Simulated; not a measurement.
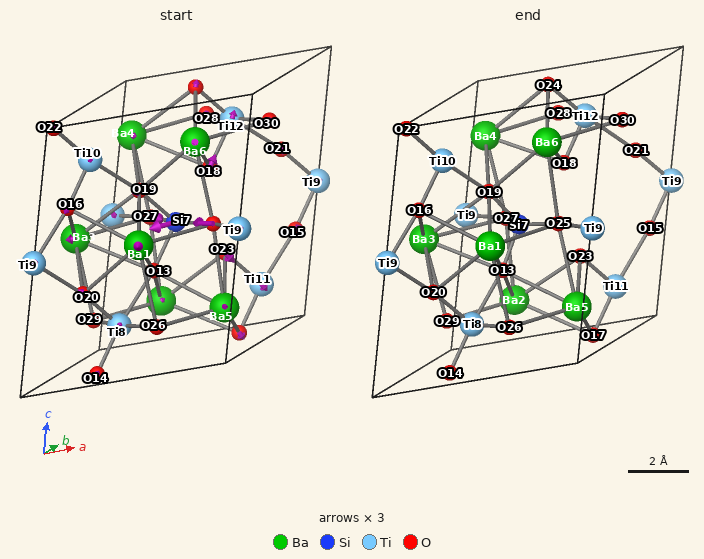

The structure of a defect cell of composition Ba6Ti5SiO18 before (left) and after (right) a relaxation, at one scale. The purple arrows give the displacements, magnified 3 times.

The picture is a ball-and-stick view of the cell of the calculation (origin shifted), seen slightly off an axis.

Method: DFT PBE, scalar-relativistic, plane waves, PAW. (plane-wave cutoff 420 eV; k-point mesh 2 × 2 × 2; occupations gaussian; smearing width 0.02 eV; mesh shifted by (0.5, 0.5, 0.5); no spin polarisation; atoms relaxed in a fixed cell; force threshold 0.03 eV/Å; at most 40 steps)

Question: What changed between the two?

Answer: After 8 accepted moves (9 points after the start) the energy has fallen by 0.968 eV per cell of the calculation. The largest force component goes from 1.9 to 0.021 eV/Å. 1 step only repeated the SCF at the same geometry. The atom that moves furthest is Si7 (0.37 Å along [−1 −1 0]). By element the largest moves are Si 0.37 Å, O 0.35 Å, Ba 0.12 Å, Ti 0.11 Å. The cell stays as it was. Near-neighbour distances that change, for instance: Si7–O23 2.269 → 2.731 Å, Si7–O18 2.269 → 2.718 Å, Ti9–O25 2.000 → 2.333 Å, Si7–O25 2.000 → 1.731 Å. Bond angles that change, for instance: O25–Si7–O27 166.5° → 143.3°, Ba3–O25–Si7 96.8° → 113.5°, Ba1–O25–Ba3 180.0° → 166.7°.

Limits of the set-up: the periodic images lie only 7.1 Å apart, so the values are limited by the cell's size.

Timing: the PBE relaxation behind this (30 atoms in its input) needed 40 s (wall time) on 8 threads of Intel Xeon Platinum 8259CL (Skylake/Cascade Lake), with a peak memory of 1.3 GiB. Launch command: `dft run input.yaml --threads 8 --pin off --max-ram 16384MiB --backend cpu --events-out ev --progress --plain --runs-dir out`. The host was shared, and the program was a development build.
